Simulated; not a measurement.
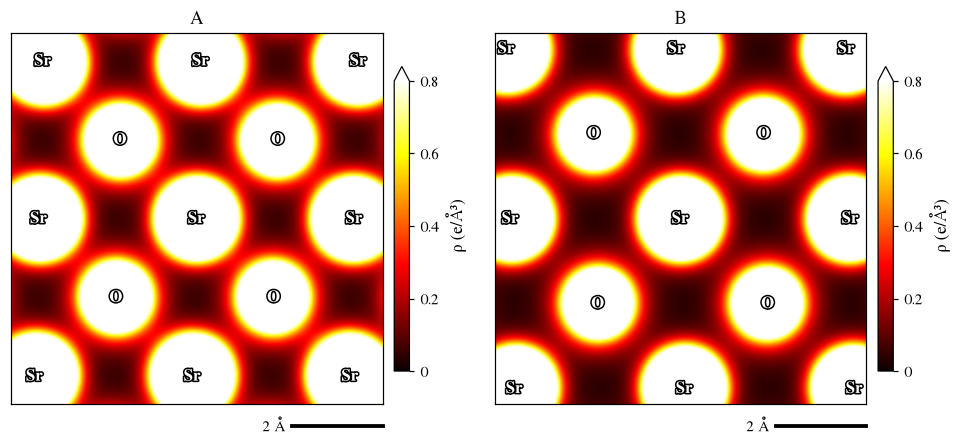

SrO. The valence charge density (pseudo) of two cells that differ in size and shape, on the (101) plane of each (indices in the axes of the calculation cell), at one length scale and on one colour scale: B has 19.2 Å³ an atom and A 14.9.

Space group I4/mmm.

Method: DFT r2SCAN, scalar-relativistic, plane waves, PAW.

In a PAW calculation such maps are meaningful between the atoms, not at the nuclei.

The larger cell:

```xyz
2
Lattice="0.0000 2.6983 2.6340 2.6983 0.0000 2.6340 2.6983 2.6983 0.0000" Properties=species:S:1:pos:R:3 pbc="T T T"
Sr    0.0000    0.0000    0.0000
O     2.6983    2.6983    2.6340
```

The smaller cell: a = 3.498 Å, b = 3.498 Å, c = 3.453 Å, α = 60.43°, β = 60.43°, γ = 59.14°.

> What does the compression do to the bonding and the properties?

From the larger cell to the smaller, the shortest Sr–O contact goes from 2.63 to 2.44 Å, and the density at its midpoint from 0.2 to 0.31 e/Å³; the pressure goes from −8 to 18 GPa; the Kohn–Sham gap goes from 3.7 eV to 3.5 eV.

Cost: of two timed runs behind this (r2SCAN single point; inputs of 2 atoms), the shorter took 4.1 s of wall time and the longer 5 s, on one thread of Arm Neoverse V2. The hosts were shared, and the program was a development build.
